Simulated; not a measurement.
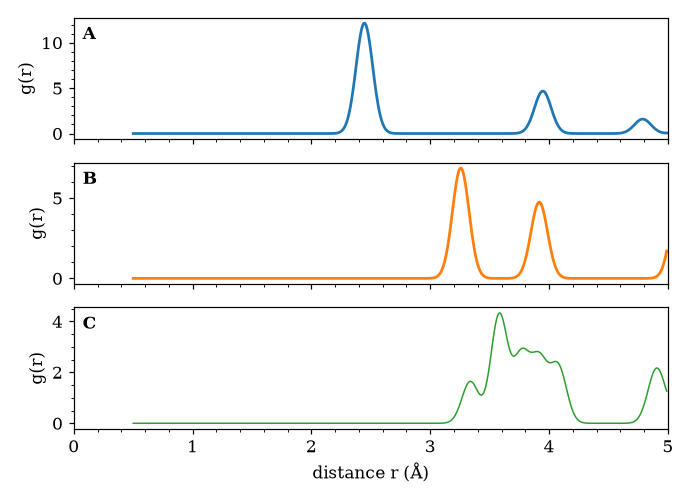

Partial pair correlation functions g(r) computed from the static structure of PdBr2, each distance broadened by a Gaussian of σ = 0.07 Å. Structure used: a calculation's input that goes back to an entry of the Crystallography Open Database (an earlier step may have relaxed or displaced it).

```cif
data_structure
_symmetry_space_group_name_H-M 'C2/c'
_symmetry_Int_Tables_number 15
_cell_length_a 12.8385
_cell_length_b 3.9203
_cell_length_c 6.5197
_cell_angle_alpha 90.000
_cell_angle_beta 101.432
_cell_angle_gamma 90.000
_cell_volume 321.63
loop_
_atom_site_label
_atom_site_type_symbol
_atom_site_symmetry_multiplicity
_atom_site_Wyckoff_symbol
_atom_site_fract_x
_atom_site_fract_y
_atom_site_fract_z
_atom_site_occupancy
Pd1 Pd 4 a 0.00000 0.00000 0.00000 1
Br1 Br 8 f 0.63273 0.68787 0.30191 1
```

**The panels are unlabelled. Name the pair for each.**

panel A is Pd–Br (first distance 2.45 Å); panel B is Pd–Pd (first distance 3.26 Å); panel C is Br–Br (first distance 3.34 Å).

**Give the first two coordination shells of each pair (distances closer than 0.12 Å counted as one shell; neighbours averaged over all atoms of the first element).**

```csv
pair,first shell (Å),neighbours in it,second shell (Å),neighbours in the second
Pd–Br,2.45,4 Br per Pd,3.95,4
Pd–Pd,3.26,2 Pd per Pd,3.92,2
Br–Br,3.34,1 Br per Br,3.58–3.59,3
```

Cost: the r2SCAN single point behind this (6 atoms in its input) took 20 s on 4 threads of Arm Neoverse N1, with a peak memory of 1.1 GiB. Launch command: `dft run input.yaml --threads 4 --pin off --max-ram 4608MiB --backend cpu --events-out ev --progress --plain --runs-dir out`. The host was shared with other jobs. The program was a development build.
